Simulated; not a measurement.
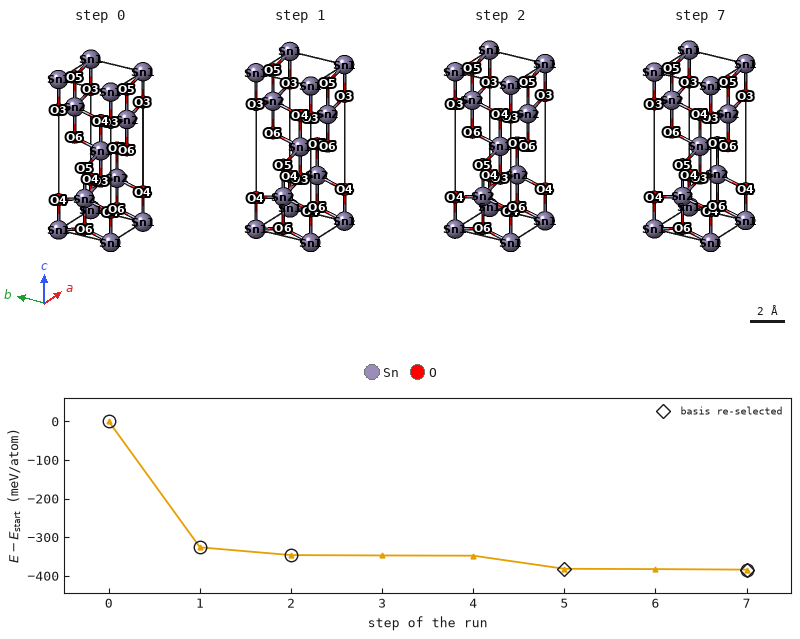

Frames of a relaxation of solid SnO$_{2}$ (a generated structure, set up in I4_1/amd) (coarse preliminary run), marked on the history of the run. A ball-and-stick model of the conventional cell (2 times the calculation's cell), seen from a free direction. Lengths and directions refer to the drawn axes.

Case: Zr → Sn on all its sites, cell and atoms relaxed.

All numbers below come from an electronic-structure code, DFT LDA, scalar-relativistic, plane waves, PAW. (plane-wave cutoff 420 eV; k-point mesh 8 × 8 × 8; occupations gaussian; smearing width 0.1 eV; no spin polarisation; cell and atoms relaxed; force threshold 0.05 eV/Å; at most 60 steps)

> Describe the path.

The energy falls by 384 meV per atom in 5 accepted moves (7 points after the start). The largest force component goes from 1.1 to 0.0049 eV/Å. Pressure: 60.20 GPa at the start and 0.31 GPa at the end. The SCF was repeated twice at an unchanged geometry on a basis and grid sized afresh for the cell, which shifted the energy by 33.9 meV per atom at most. The largest moves relative to the cell, 0.016 Å, are those of O3, O4, O5 and O6. O3 goes along −c. Sn stays in place. The drawn cell changes as follows: a = b 3.668 → 3.967 Å (+8.1 %), c 9.774 → 10.190 Å (+4.3 %); the volume changes by +21.9 %. Near-neighbour distances that change, for instance: Sn1–O5 1.895 → 2.041 Å, Sn1–O3 1.968 → 2.068 Å. The space group stays I4_1/amd (No. 141). Energy changes below include the shifts from bases selected anew. From step 0 to 1: volume +14.4 %, energy −326 meV per atom. From step 1 to 2: volume +3.7 %, energy −20.2 meV per atom. From step 2 to 7: volume +2.7 %, energy −37.6 meV per atom.

Run time: the LDA cell relaxation behind this (6 atoms in its input) took 62 s (wall time) on one thread of virtual AMD Turin (Zen 5), with a peak memory of 0.46 GiB. The command was `dft run input.yaml --threads 1 --pin off --max-ram 2560MiB --backend cpu --events-out ev --progress --plain --runs-dir out`. The host was shared with other jobs. The program was a development build.
